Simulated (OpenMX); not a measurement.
# In in OpenMX: reference runs

How does In come out in PBE? The cell is run as given.

All numbers are computed with OpenMX 3.8.5; they aren't measurements. Logs are shortened: lines on timing, memory, paths and dates and some standing lists are left out, and cuts for length are marked.

## Step 1: The cell of the first run

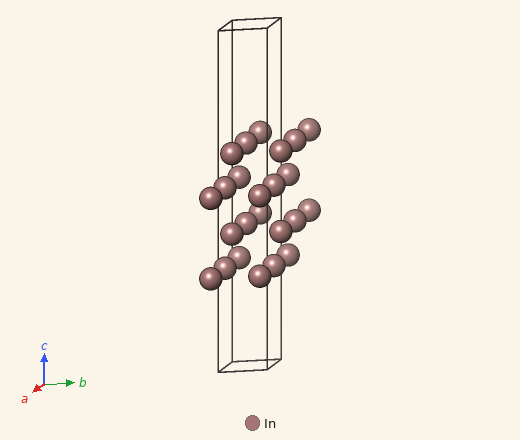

The structure, seen slightly off an axis (indium brown).

The slab is cut from a database's or a generator's crystal, which needn't be the stable form of the element.

## Step 2: Single point, PBE (the (0 0 1) slab of In, cut from the database cell, not relaxed)

In.dat reads:

```
System.CurrrentDirectory             ./
System.Name                          In
DATA.PATH                            ./DFT_DATA13
level.of.stdout                      1
level.of.fileout                     1
Species.Number                       2
<Definition.of.Atomic.Species
  In  In7.0-s3p2d2           In_PBE13
  E   H7.0-s2p1              E
Definition.of.Atomic.Species>

Atoms.Number                         6
Atoms.SpeciesAndCoordinates.Unit     FRAC
<Atoms.SpeciesAndCoordinates
    1  In    0.6666666667    0.3333333333    0.3231719003   6.500  6.500
    2  In    0.3333333333    0.6666666667    0.4413060572   6.500  6.500
    3  In    0.6666666667    0.3333333333    0.5586939428   6.500  6.500
    4  In    0.3333333333    0.6666666667    0.6768280997   6.500  6.500
    5  E     0.3333333333    0.6666666667    0.7716251904   0.000  0.000
    6  E     0.6666666667    0.3333333333    0.2283748096   0.000  0.000
Atoms.SpeciesAndCoordinates>

Atoms.UnitVectors.Unit               Ang
<Atoms.UnitVectors
     3.3392736332    0.0000000000    0.0000000000
    -1.6696368166    2.8918957965    0.0000000000
     0.0000000000    0.0000000000   23.2074632500
Atoms.UnitVectors>

scf.XcType                           GGA-PBE
scf.SpinPolarization                 off
scf.ElectronicTemperature            580.226
scf.energycutoff                     500.0
scf.maxIter                          100
scf.EigenvalueSolver                 band
scf.Kgrid                            9 9 1
scf.Mixing.Type                      rmm-diisk
scf.Init.Mixing.Weight               0.05
scf.Min.Mixing.Weight                0.001
scf.Max.Mixing.Weight                0.3
scf.Mixing.History                   25
scf.Mixing.StartPulay                8
scf.criterion                        1.0e-8
MD.Type                              nomd
```

Potentials or basis: OpenMX 2013 PBE set, In7.0-s3p2d2, grid cutoff 500 Ry.

Launch:

```
$ openmx In.dat -nt 1 > In.std
```

In.out:

```text
Required cutoff energy (Ryd) for 3D-grids = 500.0000
      Used cutoff energy (Ryd) for 3D-grids = 528.7578, 528.7578, 509.1759
  Num. of grids of a-, b-, and c-axes = 40, 40, 315

  Num.Grid1.    40
  Num.Grid2.    40
  Num.Grid3.   315

  Cell_Volume =   1512.372692215259 (Bohr^3)
  GridVol     =      0.003000739469 (Bohr^3)
  Cell vectors (bohr) of the grid cell (gtv)
    gtv_a =  0.157757804191,  0.000000000000,  0.000000000000
    gtv_b = -0.078878902095,  0.136622266073,  0.000000000000
    gtv_c =  0.000000000000,  0.000000000000,  0.139224591849
    |gtv_a| =  0.157757804191
    |gtv_b| =  0.157757804189
    |gtv_c| =  0.139224591849

***********************************************************

***********************************************************
                  SCF history at MD= 1
***********************************************************

   SCF=   1  NormRD=  1.000000000000  Uele= -29.020816871208
   SCF=   2  NormRD=  0.707890421227  Uele= -29.075787819318
   SCF=   3  NormRD=  0.621783993497  Uele= -29.170570813684
   SCF=   4  NormRD=  0.404344927685  Uele= -29.418781855403
   SCF=   5  NormRD=  0.275337281347  Uele= -29.574444067650
   SCF=   6  NormRD=  0.195637859400  Uele= -29.673272367952
   SCF=   7  NormRD=  0.143713152955  Uele= -29.736842337080
   SCF=   8  NormRD=  0.107974026337  Uele= -29.778307033596
   SCF=   9  NormRD=  0.017154886220  Uele= -29.861402086032
   SCF=  10  NormRD=  0.031377721586  Uele= -29.888036595776
   SCF=  11  NormRD=  0.010241994451  Uele= -29.868492398304
   SCF=  12  NormRD=  0.000793853246  Uele= -29.869868686441
   SCF=  13  NormRD=  0.000145691288  Uele= -29.870035797879
   SCF=  14  NormRD=  0.000041977394  Uele= -29.870097534546
   SCF=  15  NormRD=  0.000058261028  Uele= -29.870095024517
   SCF=  16  NormRD=  0.000076471382  Uele= -29.870095119764
   SCF=  17  NormRD=  0.000000747205  Uele= -29.870095752635
   SCF=  18  NormRD=  0.000000030553  Uele= -29.870095126604
   SCF=  19  NormRD=  0.000000001904  Uele= -29.870095118015

***********************************************************
        Total energy (Hartree) at MD = 1
***********************************************************

  Uele.        -29.870095118015

  Ukin.        179.753507756967
  UH0.       -1762.440509340494
  UH1.           0.005188060445
  Una.        -139.837901892520
  Unl.         -28.664489606454
  Uxc0.        -17.694516223628
  Uxc1.        -17.694516223628
  Ucore.      1556.726670083578
  Uhub.          0.000000000000
  Ucs.           0.000000000000
  Uzs.           0.000000000000
  Uzo.           0.000000000000
  Uef.           0.000000000000
  UvdW           0.000000000000
  Utot.       -229.846567385734

  Note:
[... 19 lines left out ...]
  (see also PRB 72, 045121(2005) for the energy contributions)

  Chemical potential (Hartree)      -0.130436253198

***********************************************************
           Eigenvalues (Hartree) of SCF KS-eq.
***********************************************************

   Chemical Potential (Hatree) =  -0.13043625319841
   Number of States            =  51.99999999999999
   Eigenvalues
              Up-spin           Down-spin

   kloop=0
   k1=  -0.44444 k2=  -0.44445 k3=   0.00000

    1   -0.67493540774309  -0.67493540774309
    2   -0.67383854348692  -0.67383854348692
    3   -0.67299162075023  -0.67299162075023
    4   -0.67197718642088  -0.67197718642088
    5   -0.67139793121397  -0.67139793121397
    6   -0.67028638089358  -0.67028638089358
[... 26 lines left out ...]
   33    0.02259830787671   0.02259830787671
   34    0.05199742591888   0.05199742591888
   [... 52 higher levels ...]

   kloop=1
   k1=  -0.44444 k2=  -0.33333 k3=   0.00000

    1   -0.67259403684107  -0.67259403684107
    2   -0.67189522557313  -0.67189522557313
    3   -0.67166841071835  -0.67166841071835
    4   -0.67044024915953  -0.67044024915953
    5   -0.66982609256371  -0.66982609256371
    6   -0.66856693233594  -0.66856693233594
[... 26 lines left out ...]
   33   -0.00210102119407  -0.00210102119407
   34    0.01619793055106   0.01619793055106
   [... 52 higher levels ...]

   [... 38 further k-points ...]

   kloop=40
   k1=   0.00000 k2=  -0.00000 k3=   0.00000

    1   -0.67292906986595  -0.67292906986595
    2   -0.67264094355730  -0.67264094355730
    3   -0.67128603811438  -0.67128603811438
    4   -0.67023748736095  -0.67023748736095
    5   -0.66960300911918  -0.66960300911918
    6   -0.66930094812026  -0.66930094812026
[... 26 lines left out ...]
   33    0.21436754984074   0.21436754984074
   34    0.21445917164752   0.21445917164752
   [... 52 higher levels ...]

***********************************************************
                   Mulliken populations
***********************************************************

  Total spin moment (muB)   0.000000000

                    Up spin      Down spin     Sum           Diff
      1   In      6.483987477  6.483987477  12.967974954   0.000000000
      2   In      6.505962281  6.505962281  13.011924561   0.000000000
      3   In      6.505962281  6.505962281  13.011924561   0.000000000
      4   In      6.483987477  6.483987477  12.967974953   0.000000000
      5    E      0.010050243  0.010050243   0.020100485   0.000000000
      6    E      0.010050243  0.010050243   0.020100485   0.000000000

 Sum of MulP: up   =    26.00000 down          =    26.00000
              total=    52.00000 ideal(neutral)=    52.00000

  Decomposed Mulliken populations

    1   In          Up spin      Down spin     Sum           Diff
            multiple
  s           0    0.849671377  0.849671377   1.699342754   0.000000000
   sum over m      0.849671377  0.849671377   1.699342754   0.000000000
  s           1    0.004113020  0.004113020   0.008226040   0.000000000
   sum over m      0.004113020  0.004113020   0.008226040   0.000000000
  s           2   -0.000323969 -0.000323969  -0.000647939   0.000000000
   sum over m     -0.000323969 -0.000323969  -0.000647939   0.000000000
   sum over m+mul  0.853460428  0.853460428   1.706920855   0.000000000
  px          0    0.221858815  0.221858815   0.443717630   0.000000000
  py          0    0.221956417  0.221956417   0.443912833   0.000000000
  pz          0    0.180538751  0.180538751   0.361077502   0.000000000
   sum over m      0.624353983  0.624353983   1.248707965   0.000000000
  px          1   -0.017879111 -0.017879111  -0.035758221   0.000000000
  py          1   -0.017927216 -0.017927216  -0.035854431   0.000000000
  pz          1   -0.011659620 -0.011659620  -0.023319240   0.000000000
   sum over m     -0.047465946 -0.047465946  -0.094931892   0.000000000
   sum over m+mul  0.576888037  0.576888037   1.153776074   0.000000000
  d3z^2-r^2   0    0.998865383  0.998865383   1.997730765   0.000000000
  dx^2-y^2    0    0.998334231  0.998334231   1.996668463   0.000000000
  dxy         0    0.998331751  0.998331751   1.996663503   0.000000000
  dxz         0    0.999076093  0.999076093   1.998152187   0.000000000
  dyz         0    0.999076994  0.999076994   1.998153989   0.000000000
   sum over m      4.993684453  4.993684453   9.987368906   0.000000000
  d3z^2-r^2   1    0.008228713  0.008228713   0.016457426   0.000000000
  dx^2-y^2    1    0.014853227  0.014853227   0.029706453   0.000000000
  dxy         1    0.014914486  0.014914486   0.029828972   0.000000000
  dxz         1    0.010980729  0.010980729   0.021961458   0.000000000
  dyz         1    0.010977405  0.010977405   0.021954809   0.000000000
   sum over m      0.059954559  0.059954559   0.119909119   0.000000000
   sum over m+mul  5.053639012  5.053639012  10.107278025   0.000000000
[... 97 lines left out ...]
    5    E          Up spin      Down spin     Sum           Diff
            multiple
  s           0    0.006209850  0.006209850   0.012419699   0.000000000
   sum over m      0.006209850  0.006209850   0.012419699   0.000000000
  s           1    0.003820497  0.003820497   0.007640993   0.000000000
   sum over m      0.003820497  0.003820497   0.007640993   0.000000000
   sum over m+mul  0.010030346  0.010030346   0.020060693   0.000000000
  px          0    0.003855483  0.003855483   0.007710966   0.000000000
  py          0    0.003858200  0.003858200   0.007716400   0.000000000
  pz          0   -0.007693787 -0.007693787  -0.015387573   0.000000000
   sum over m      0.000019896  0.000019896   0.000039793   0.000000000
   sum over m+mul  0.000019896  0.000019896   0.000039793   0.000000000

    6    E          Up spin      Down spin     Sum           Diff
            multiple
  s           0    0.006209850  0.006209850   0.012419699   0.000000000
   sum over m      0.006209850  0.006209850   0.012419699   0.000000000
  s           1    0.003820497  0.003820497   0.007640993   0.000000000
   sum over m      0.003820497  0.003820497   0.007640993   0.000000000
   sum over m+mul  0.010030346  0.010030346   0.020060693   0.000000000
  px          0    0.003855483  0.003855483   0.007710966   0.000000000
  py          0    0.003858200  0.003858200   0.007716400   0.000000000
  pz          0   -0.007693787 -0.007693787  -0.015387573   0.000000000
   sum over m      0.000019896  0.000019896   0.000039793   0.000000000
   sum over m+mul  0.000019896  0.000019896   0.000039793   0.000000000

***********************************************************
       xyz-coordinates (Ang) and forces (Hartree/Bohr)
***********************************************************

<coordinates.forces
  6
    1    In     1.66964   0.96397   7.50000  -0.000002097059 -0.000100892968 -0.002123565122
    2    In    -0.00000   1.92793  10.24159  -0.000002508784  0.000208799994  0.002396060543
    3    In     1.66964   0.96397  12.96587   0.000002508784 -0.000208799995 -0.002396060561
    4    In    -0.00000   1.92793  15.70746   0.000002097049  0.000100892968  0.002123565171
    5     E    -0.00000   1.92793  17.90746  -0.000000090058  0.000000052135  0.000361104093
    6     E     1.66964   0.96397   5.30000   0.000000090068 -0.000000052135 -0.000361104093
coordinates.forces>

***********************************************************
       Fractional coordinates of the final structure
***********************************************************

     1     In     0.66666666670000   0.33333333330000   0.32317190030000
     2     In     0.33333333330000   0.66666666670000   0.44130605720000
     3     In     0.66666666670000   0.33333333330000   0.55869394280000
     4     In     0.33333333330000   0.66666666670000   0.67682809970000
     5      E     0.33333333330000   0.66666666670000   0.77162519040000
     6      E     0.66666666670000   0.33333333330000   0.22837480960000
```

Wall time 3.6 min (1 thread of Intel Xeon Platinum 8375C at 2.90GHz (Ice Lake), shared host); peak memory 1.7 GiB.

What came out:

```yaml
Free_energy: -6254.4591 eV
Largest_force: 0.124 eV/Å
Band_gap_on_the_k_mesh: none (metal or under the smearing width)
Work_function: 3.54 eV
```

Forces in eV/Å, atoms in the order of the input:
```
In   0.000 -0.005 -0.109
In   0.000  0.011  0.123
In   0.000 -0.011 -0.123
In   0.000  0.005  0.109
```

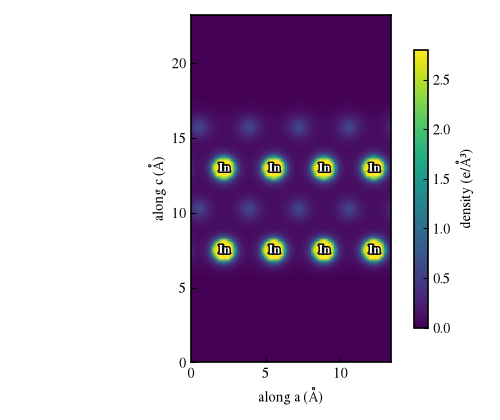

Electron density as the program wrote it (valence pseudo-density) in the ac plane at y = 0.333 (fractional), which holds In.

Caveat: the basis of atomic orbitals isn't converged, which shifts pressures, moduli and gaps.
